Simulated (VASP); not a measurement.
Run report: MgSe, molecular dynamics (part 2 of 6)

MgSe (Fm-3m, 16 atoms in the cell); Kohn-Sham DFT of a periodic cell, PBE, VASP PAW PBE potentials, recommended, no spin polarisation (VASP 6.6.1); cutoff 520 eV, 2×2×2 k-mesh, fermi-dirac of 0.0689 eV. The structure derives from an entry of the Crystallography Open Database. It belongs to a series of runs on one base structure; here: dynamics (NVT, Langevin thermostat) at 800 K, volume × 1.02.

Geometry of the input (Å; fractional positions):
```
-5.4871  5.4871  0.0000
-5.4871  0.0000  5.4871
0.0000  5.4871  5.4871
Mg 0.0000  0.0000  0.0000
Mg 0.5000  -0.0000  0.0000
Mg -0.0000  0.5000  0.0000
Mg -0.0000  0.0000  0.5000
Mg 0.5000  0.5000  0.0000
Mg 0.5000  -0.0000  0.5000
Mg -0.0000  0.5000  0.5000
Mg 0.5000  0.5000  0.5000
Se 0.7500  0.7500  0.7500
Se 0.2500  0.7500  0.7500
Se 0.7500  0.2500  0.7500
Se 0.7500  0.7500  0.2500
Se 0.2500  0.2500  0.7500
Se 0.2500  0.7500  0.2500
Se 0.7500  0.2500  0.2500
Se 0.2500  0.2500  0.2500
```

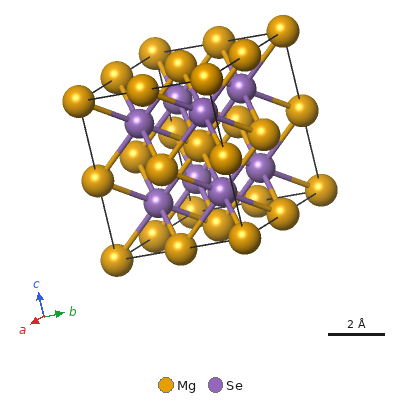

The starting structure (ball-and-stick view of the cell of the calculation, seen slightly off an axis).

OSZICAR, continued
```
DAV:   1    -0.590784711793E+02   -0.42526E-01   -0.50875E-02  1632   0.184E+00    0.220E-01
DAV:   2    -0.590811241645E+02   -0.26530E-02   -0.28873E-02  1620   0.524E-01    0.110E-01
DAV:   3    -0.590810182624E+02    0.10590E-03   -0.28342E-04  1840   0.736E-02    0.709E-02
DAV:   4    -0.590809557201E+02    0.62542E-04   -0.13164E-04  1710   0.424E-02    0.406E-02
DAV:   5    -0.590809485839E+02    0.71362E-05   -0.60778E-05  1660   0.255E-02
     23 T=   564. E= -.57914529E+02 F= -.59080949E+02 E0= -.59080949E+02  EK= 0.11664E+01 SP= 0.00E+00 SK= 0.00E+00
       N       E                     dE             d eps       ncg     rms          rms(c)
DAV:   1    -0.591002662256E+02   -0.19311E-01   -0.78446E-02  1612   0.197E+00    0.211E-01
DAV:   2    -0.591031780155E+02   -0.29118E-02   -0.31869E-02  1622   0.560E-01    0.113E-01
DAV:   3    -0.591030671786E+02    0.11084E-03   -0.39737E-04  1848   0.807E-02    0.754E-02
DAV:   4    -0.591030011438E+02    0.66035E-04   -0.11749E-04  1674   0.387E-02    0.455E-02
DAV:   5    -0.591029876051E+02    0.13539E-04   -0.63757E-05  1676   0.264E-02    0.219E-02
DAV:   6    -0.591029864144E+02    0.11907E-05   -0.66663E-06   952   0.112E-02
     24 T=   608. E= -.57846462E+02 F= -.59102986E+02 E0= -.59102986E+02  EK= 0.12565E+01 SP= 0.00E+00 SK= 0.00E+00
       N       E                     dE             d eps       ncg     rms          rms(c)
DAV:   1    -0.591107309559E+02   -0.77434E-02   -0.45406E-02  1600   0.199E+00    0.216E-01
DAV:   2    -0.591133933378E+02   -0.26624E-02   -0.28875E-02  1642   0.555E-01    0.103E-01
DAV:   3    -0.591133001871E+02    0.93151E-04   -0.33236E-04  1872   0.779E-02    0.667E-02
DAV:   4    -0.591132441979E+02    0.55989E-04   -0.13821E-04  1736   0.438E-02    0.351E-02
DAV:   5    -0.591132403631E+02    0.38348E-05   -0.58838E-05  1714   0.261E-02
     25 T=   632. E= -.57806762E+02 F= -.59113240E+02 E0= -.59113240E+02  EK= 0.13065E+01 SP= 0.00E+00 SK= 0.00E+00
       N       E                     dE             d eps       ncg     rms          rms(c)
DAV:   1    -0.590990212084E+02    0.14223E-01   -0.54479E-02  1600   0.197E+00    0.228E-01
DAV:   2    -0.591017576241E+02   -0.27364E-02   -0.29917E-02  1644   0.544E-01    0.121E-01
DAV:   3    -0.591016643779E+02    0.93246E-04   -0.36393E-04  1840   0.784E-02    0.755E-02
DAV:   4    -0.591015990277E+02    0.65350E-04   -0.12641E-04  1748   0.421E-02    0.419E-02
DAV:   5    -0.591015901865E+02    0.88411E-05   -0.67976E-05  1764   0.289E-02
     26 T=   642. E= -.57773682E+02 F= -.59101590E+02 E0= -.59101590E+02  EK= 0.13279E+01 SP= 0.00E+00 SK= 0.00E+00
       N       E                     dE             d eps       ncg     rms          rms(c)
DAV:   1    -0.590744730075E+02    0.27126E-01   -0.61165E-02  1500   0.198E+00    0.249E-01
DAV:   2    -0.590773996934E+02   -0.29267E-02   -0.31461E-02  1616   0.546E-01    0.129E-01
DAV:   3    -0.590772891630E+02    0.11053E-03   -0.34655E-04  1848   0.769E-02    0.823E-02
DAV:   4    -0.590772230081E+02    0.66155E-04   -0.13672E-04  1710   0.420E-02    0.477E-02
DAV:   5    -0.590772155715E+02    0.74366E-05   -0.56198E-05  1668   0.244E-02
     27 T=   646. E= -.57741646E+02 F= -.59077216E+02 E0= -.59077216E+02  EK= 0.13356E+01 SP= 0.00E+00 SK= 0.00E+00
       N       E                     dE             d eps       ncg     rms          rms(c)
DAV:   1    -0.590353012424E+02    0.41922E-01   -0.32128E-02  1584   0.187E+00    0.176E-01
DAV:   2    -0.590374436169E+02   -0.21424E-02   -0.23353E-02  1598   0.485E-01    0.983E-02
DAV:   3    -0.590373746790E+02    0.68938E-04   -0.29489E-04  1864   0.708E-02    0.618E-02
DAV:   4    -0.590373318470E+02    0.42832E-04   -0.65416E-05  1678   0.292E-02    0.401E-02
DAV:   5    -0.590373189183E+02    0.12929E-04   -0.52910E-05  1648   0.242E-02    0.189E-02
DAV:   6    -0.590373186452E+02    0.27315E-06   -0.64732E-06   940   0.996E-03
     28 T=   602. E= -.57791480E+02 F= -.59037319E+02 E0= -.59037319E+02  EK= 0.12458E+01 SP= 0.00E+00 SK= 0.00E+00
       N       E                     dE             d eps       ncg     rms          rms(c)
DAV:   1    -0.589860938697E+02    0.51225E-01   -0.35252E-02  1636   0.186E+00    0.161E-01
DAV:   2    -0.589881979000E+02   -0.21040E-02   -0.23274E-02  1598   0.480E-01    0.755E-02
DAV:   3    -0.589881241108E+02    0.73789E-04   -0.26283E-04  1856   0.693E-02    0.500E-02
DAV:   4    -0.589880828355E+02    0.41275E-04   -0.70335E-05  1716   0.306E-02    0.307E-02
DAV:   5    -0.589880696834E+02    0.13152E-04   -0.56587E-05  1654   0.260E-02    0.119E-02
DAV:   6    -0.589880699598E+02   -0.27640E-06   -0.76757E-06   946   0.102E-02
     29 T=   594. E= -.57759627E+02 F= -.58988070E+02 E0= -.58988070E+02  EK= 0.12284E+01 SP= 0.00E+00 SK= 0.00E+00
       N       E                     dE             d eps       ncg     rms          rms(c)
DAV:   1    -0.589254182312E+02    0.62651E-01   -0.38388E-02  1608   0.195E+00    0.161E-01
DAV:   2    -0.589275872223E+02   -0.21690E-02   -0.23485E-02  1610   0.492E-01    0.811E-02
DAV:   3    -0.589275116734E+02    0.75549E-04   -0.24597E-04  1840   0.684E-02    0.553E-02
DAV:   4    -0.589274707357E+02    0.40938E-04   -0.88237E-05  1734   0.347E-02    0.326E-02
DAV:   5    -0.589274647108E+02    0.60249E-05   -0.47055E-05  1632   0.228E-02
     30 T=   580. E= -.57727187E+02 F= -.58927465E+02 E0= -.58927465E+02  EK= 0.12003E+01 SP= 0.00E+00 SK= 0.00E+00
       N       E                     dE             d eps       ncg     rms          rms(c)
DAV:   1    -0.588834076288E+02    0.44063E-01   -0.50295E-02  1624   0.193E+00    0.178E-01
DAV:   2    -0.588855516585E+02   -0.21440E-02   -0.24972E-02  1682   0.521E-01    0.953E-02
DAV:   3    -0.588854891942E+02    0.62464E-04   -0.47515E-04  1832   0.833E-02    0.602E-02
DAV:   4    -0.588854374941E+02    0.51700E-04   -0.78794E-05  1788   0.335E-02    0.337E-02
DAV:   5    -0.588854216478E+02    0.15846E-04   -0.70026E-05  1786   0.339E-02    0.142E-02
DAV:   6    -0.588854224946E+02   -0.84684E-06   -0.21122E-05   976   0.165E-02
     31 T=   547. E= -.57754643E+02 F= -.58885422E+02 E0= -.58885422E+02  EK= 0.11308E+01 SP= 0.00E+00 SK= 0.00E+00
       N       E                     dE             d eps       ncg     rms          rms(c)
DAV:   1    -0.588454286743E+02    0.39993E-01   -0.37315E-02  1612   0.190E+00    0.136E-01
DAV:   2    -0.588473154901E+02   -0.18868E-02   -0.20950E-02  1654   0.466E-01    0.683E-02
DAV:   3    -0.588472460170E+02    0.69473E-04   -0.28340E-04  1856   0.675E-02    0.470E-02
DAV:   4    -0.588472054197E+02    0.40597E-04   -0.71912E-05  1708   0.301E-02    0.263E-02
DAV:   5    -0.588471955541E+02    0.98656E-05   -0.51108E-05  1704   0.247E-02
     32 T=   532. E= -.57747909E+02 F= -.58847196E+02 E0= -.58847196E+02  EK= 0.10993E+01 SP= 0.00E+00 SK= 0.00E+00
       N       E                     dE             d eps       ncg     rms          rms(c)
DAV:   1    -0.588048420794E+02    0.42363E-01   -0.27869E-02  1520   0.182E+00    0.168E-01
DAV:   2    -0.588066065769E+02   -0.17645E-02   -0.19468E-02  1622   0.445E-01    0.814E-02
DAV:   3    -0.588065420114E+02    0.64566E-04   -0.27039E-04  1858   0.670E-02    0.503E-02
DAV:   4    -0.588065012184E+02    0.40793E-04   -0.85751E-05  1740   0.336E-02    0.280E-02
DAV:   5    -0.588064944610E+02    0.67574E-05   -0.42492E-05  1674   0.234E-02
     33 T=   502. E= -.57768114E+02 F= -.58806494E+02 E0= -.58806494E+02  EK= 0.10384E+01 SP= 0.00E+00 SK= 0.00E+00
       N       E                     dE             d eps       ncg     rms          rms(c)
DAV:   1    -0.587756353325E+02    0.30866E-01   -0.67720E-02  1704   0.193E+00    0.187E-01
DAV:   2    -0.587781926681E+02   -0.25573E-02   -0.28262E-02  1616   0.528E-01    0.960E-02
DAV:   3    -0.587781051744E+02    0.87494E-04   -0.34997E-04  1840   0.761E-02    0.644E-02
DAV:   4    -0.587780486532E+02    0.56521E-04   -0.94673E-05  1740   0.350E-02    0.376E-02
DAV:   5    -0.587780351220E+02    0.13531E-04   -0.61747E-05  1650   0.267E-02    0.158E-02
DAV:   6    -0.587780348333E+02    0.28867E-06   -0.70842E-06   952   0.103E-02
     34 T=   479. E= -.57787313E+02 F= -.58778035E+02 E0= -.58778035E+02  EK= 0.99072E+00 SP= 0.00E+00 SK= 0.00E+00
       N       E                     dE             d eps       ncg     rms          rms(c)
DAV:   1    -0.587520169553E+02    0.26018E-01   -0.47630E-02  1620   0.182E+00    0.225E-01
DAV:   2    -0.587544293663E+02   -0.24124E-02   -0.25910E-02  1616   0.501E-01    0.111E-01
DAV:   3    -0.587543506516E+02    0.78715E-04   -0.26632E-04  1864   0.690E-02    0.710E-02
DAV:   4    -0.587542992618E+02    0.51390E-04   -0.86904E-05  1694   0.334E-02    0.426E-02
DAV:   5    -0.587542875497E+02    0.11712E-04   -0.54217E-05  1632   0.243E-02    0.190E-02
DAV:   6    -0.587542870179E+02    0.53183E-06   -0.51552E-06   952   0.943E-03
     35 T=   474. E= -.57773753E+02 F= -.58754287E+02 E0= -.58754287E+02  EK= 0.98053E+00 SP= 0.00E+00 SK= 0.00E+00
       N       E                     dE             d eps       ncg     rms          rms(c)
DAV:   1    -0.587462191331E+02    0.80684E-02   -0.41055E-02  1496   0.173E+00    0.229E-01
DAV:   2    -0.587485345650E+02   -0.23154E-02   -0.24695E-02  1580   0.488E-01    0.119E-01
DAV:   3    -0.587484653964E+02    0.69169E-04   -0.26555E-04  1840   0.684E-02    0.738E-02
DAV:   4    -0.587484169725E+02    0.48424E-04   -0.74581E-05  1710   0.322E-02    0.462E-02
DAV:   5    -0.587484053888E+02    0.11584E-04   -0.58936E-05  1638   0.250E-02    0.217E-02
DAV:   6    -0.587484047622E+02    0.62663E-06   -0.51933E-06   952   0.906E-03
     36 T=   462. E= -.57791912E+02 F= -.58748405E+02 E0= -.58748405E+02  EK= 0.95649E+00 SP= 0.00E+00 SK= 0.00E+00
```

Parts of OUTCAR
```
SYSTEM = MgSe
   PREC = Accurate
   ENCUT = 520
   EDIFF = 1E-5
   ISMEAR = -1
   LREAL = Auto
   LASPH = .True.
   NELM = 100
   ISIF = 2
   GGA = PE
   IBRION = 0
   NSW = 36
   POTIM = 3.0
   TEBEG = 800.0
   ISYM = 0
   NELMIN = 4

 ion  position               nearest neighbor table
   1  0.000  0.000  0.000-  10 2.74  11 2.74  12 2.74  13 2.74  14 2.74  15 2.74
   2  0.500  0.000  0.000-   9 2.74  11 2.74  12 2.74  13 2.74  14 2.74  16 2.74
   3  0.000  0.500  0.000-   9 2.74  10 2.74  12 2.74  13 2.74  15 2.74  16 2.74
   4  0.000  0.000  0.500-   9 2.74  10 2.74  11 2.74  14 2.74  15 2.74  16 2.74
   5  0.500  0.500  0.000-   9 2.74  10 2.74  11 2.74  14 2.74  15 2.74  16 2.74
   6  0.500  0.000  0.500-   9 2.74  10 2.74  12 2.74  13 2.74  15 2.74  16 2.74
   7  0.000  0.500  0.500-   9 2.74  11 2.74  12 2.74  13 2.74  14 2.74  16 2.74
   8  0.500  0.500  0.500-  10 2.74  11 2.74  12 2.74  13 2.74  14 2.74  15 2.74
   9  0.750  0.750  0.750-   2 2.74   3 2.74   4 2.74   5 2.74   6 2.74   7 2.74
  10  0.250  0.750  0.750-   1 2.74   3 2.74   4 2.74   5 2.74   6 2.74   8 2.74
  11  0.750  0.250  0.750-   1 2.74   2 2.74   4 2.74   5 2.74   7 2.74   8 2.74
  12  0.750  0.750  0.250-   1 2.74   2 2.74   3 2.74   6 2.74   7 2.74   8 2.74
  13  0.250  0.250  0.750-   1 2.74   2 2.74   3 2.74   6 2.74   7 2.74   8 2.74
  14  0.250  0.750  0.250-   1 2.74   2 2.74   4 2.74   5 2.74   7 2.74   8 2.74
  15  0.750  0.250  0.250-   1 2.74   3 2.74   4 2.74   5 2.74   6 2.74   8 2.74
  16  0.250  0.250  0.250-   2 2.74   3 2.74   4 2.74   5 2.74   6 2.74   7 2.74

IMPORTANT INFORMATION: All symmetrisations will be switched off!
NOSYMM: (Re-)initialisation of all symmetry stuff for point group C_1.

----------------------------------------------------------------------------------------

                                     Primitive cell

  volume of cell :     330.4142

  direct lattice vectors                    reciprocal lattice vectors
    -5.487100390  5.487100390  0.000000000    -0.091122809  0.091122809 -0.091122809
    -5.487100390  0.000000000  5.487100390    -0.091122809 -0.091122809  0.091122809
     0.000000000  5.487100390  5.487100390     0.091122809  0.091122809  0.091122809

  length of vectors
     7.759931789  7.759931789  7.759931789     0.157829335  0.157829335  0.157829335

  position of ions in fractional coordinates (direct lattice)
     0.000000000  0.000000000  0.000000000
     0.500000000  0.000000000  0.000000000
     0.000000000  0.500000000  0.000000000
     0.000000000  0.000000000  0.500000000
     0.500000000  0.500000000  0.000000000
     0.500000000  0.000000000  0.500000000
     0.000000000  0.500000000  0.500000000
     0.500000000  0.500000000  0.500000000
     0.750000000  0.750000000  0.750000000
     0.250000000  0.750000000  0.750000000
     0.750000000  0.250000000  0.750000000
     0.750000000  0.750000000  0.250000000
     0.250000000  0.250000000  0.750000000
     0.250000000  0.750000000  0.250000000
     0.750000000  0.250000000  0.250000000
     0.250000000  0.250000000  0.250000000

  ion indices of the primitive-cell ions
   primitive index   ion index
                 1           1
                 2           2
                 3           3
                 4           4
                 5           5
                 6           6
                 7           7
                 8           8
                 9           9
                10          10
                11          11
                12          12
                13          13
                14          14
                15          15
                16          16

----------------------------------------------------------------------------------------

 KPOINTS: Automatic mesh

Automatic generation of k-mesh.
 Grid dimensions read from file:
 generate k-points for:    2    2    2

 Generating k-lattice:

  Cartesian coordinates                     Fractional coordinates (reciprocal lattice)
    -0.045561404  0.045561404 -0.045561404     0.500000000  0.000000000  0.000000000
    -0.045561404 -0.045561404  0.045561404     0.000000000  0.500000000  0.000000000
     0.045561404  0.045561404  0.045561404     0.000000000  0.000000000  0.500000000

  Length of vectors
     0.078914667  0.078914667  0.078914667

  Shift w.r.t. Gamma in fractional coordinates (k-lattice)
     0.500000000  0.500000000  0.500000000

 Subroutine IBZKPT returns following result:
 ===========================================

 Found     16 irreducible k-points:

 Following reciprocal coordinates:
            Coordinates               Weight
  0.250000  0.250000  0.250000      2.000000
  0.250000  0.000000  0.000000      2.000000
  0.000000  0.000000 -0.250000      2.000000
  0.000000  0.250000  0.000000      2.000000
 -0.250000  0.250000  0.250000      2.000000
  0.250000 -0.250000  0.250000      2.000000
  0.250000  0.250000 -0.250000      2.000000
  0.250000  0.000000  0.500000      2.000000
 -0.250000  0.500000  0.500000      2.000000
  0.250000  0.500000  0.000000      2.000000
  0.000000  0.500000 -0.250000      2.000000
  0.500000  0.000000 -0.250000      2.000000
  0.500000  0.500000  0.250000      2.000000
  0.500000 -0.250000  0.500000      2.000000
  0.000000  0.250000  0.500000      2.000000
  0.500000  0.250000  0.000000      2.000000
   k-points           NKPTS =     16   k-points in BZ     NKDIM =     16   number of bands    NBANDS=     46
   number of dos      NEDOS =    301   number of ions     NIONS =     16
   total plane-waves  NPLWV = 216000
   dimension x,y,z NGX =    60 NGY =   60 NGZ =   60
   dimension x,y,z NGXF=   120 NGYF=  120 NGZF=  120
   ions per type =               8   8
   NGX,Y,Z   is equivalent  to a cutoff of  12.85, 12.85, 12.85 a.u.
   NGXF,Y,Z  is equivalent  to a cutoff of  25.71, 25.71, 25.71 a.u.
 SYSTEM =  MgSe
   PREC   = accura    normal or accurate (medium, high low for compatibility)
   ISTART =      0    job   : 0-new  1-cont  2-samecut
   ICHARG =      2    charge: 1-file 2-atom 10-const
   ISPIN  =      1    spin polarized calculation?
   LNONCOLLINEAR =      F non collinear calculations
   LSORBIT =      F    spin-orbit coupling
   LASPH  =      T    aspherical Exc in radial PAW
   ENCUT  =  520.0 eV  38.22 Ry    6.18 a.u.  14.43 14.43 14.43*2*pi/ulx,y,z
   NELM   =    100;   NELMIN=  4; NELMDL= -5     # of ELM steps
   EDIFF  = 0.1E-04   stopping-criterion for ELM
   LREAL  =      T    real-space projection
   EDIFFG = 0.1E-03   stopping-criterion for IOM
   NSW    =     36    number of steps for IOM
   IBRION =      0    ionic relax: 0-MD 1-quasi-New 2-CG
   NFREE  =      0    steps in history (QN), initial steepest desc. (CG)
   ISIF   =      2    stress and relaxation
   ISYM   =      0    0-nonsym 1-usesym 2-fastsym
   POTIM  = 3.0000    time-step for ionic-motion
   TEBEG  =  800.0;   TEEND  = 800.0 temperature during run
   PSTRESS=    0.0 pullay stress
   NELECT =      64.0000    total number of electrons
   NUPDOWN=      -1.0000    fix difference up-down
   EMIN   =  10.00;   EMAX   =-10.00  energy-range for DOS
   EFERMI =   0.00;   METHOD = LEGACY
   ISMEAR =    -1;   SIGMA  =   0.07  broadening in eV -4-tet -1-fermi 0-gaus
   EFERMI_NEDOS =   21; number of points for ismear=-14 and -15
   IALGO  =     38    algorithm
   IMIX   =      4    mixing-type and parameters
     AMIX     =   0.40;   BMIX     =  1.00
     AMIX_MAG =   1.60;   BMIX_MAG =  1.00
  volume/ion in A,a.u.               =      20.65       139.36
  Fermi-wavevector in a.u.,A,eV,Ry     =   0.947215  1.789977 12.207369  0.897216
  Thomas-Fermi vector in A             =   2.075287
   LORBIT       =      0    0 simple, 1 ext, 2 COOP (PROOUT), +10 PAW based schemes
   GGA     = PE    functional components
   LHFCALC =     F    Hartree Fock is set to
   AEXX    =    0.0000 exact exchange contribution
   IVDW    =     0    specifies the selected vdW correction
   LEPSILON=     F    determine dielectric tensor
   LRPA    =     F    only Hartree local field effects (RPA)
 molecular dynamics for ions
 non-spin polarized calculation
  energy-cutoff  :      520.00
  volume of cell :      330.41
 maximum number of plane-waves:      8922
 NGX is ok and might be reduce to    60
   NGX = 29   NGY = 29   NGZ = 29

--------------------------------------- Ionic step        1  -------------------------------------------

 number of electron      63.9999999 magnetization

 Free energy of the ion-electron system (eV)
  ---------------------------------------------------
  ext. energy  EPLUGINS =         0.00000000
  ---------------------------------------------------
  free energy    TOTEN  =       -59.92203319 eV

  energy without entropy =      -59.92203314  energy(sigma->0) =      -59.92203316

------------------------ aborting loop because EDIFF is reached ----------------------------------------

  FORCE on cell =-STRESS in cart. coord.  units (eV):
  Direction    XX          YY          ZZ          XY          YZ          ZX
  --------------------------------------------------------------------------------------
  -------------------------------------------------------------------------------------
  Total        1.0972826      1.0972721      1.0972882     -0.0000050     -0.0000063      0.0000093
  in kB        5.3207196      5.3206685      5.3207466     -0.0000242     -0.0000305      0.0000453
  external PRESSURE =       5.3207116 kB  Pullay stress =       0.0000000 kB

 VOLUME and BASIS-vectors are now :
```

Cost: the PBE dynamics run behind this (16 atoms in its input) took 52 min of wall time on one MPI rank of Intel Xeon 6975P-C (Granite Rapids). The command was `mpirun -np 1 vasp_std > vasp.out`. The host was shared with other jobs.
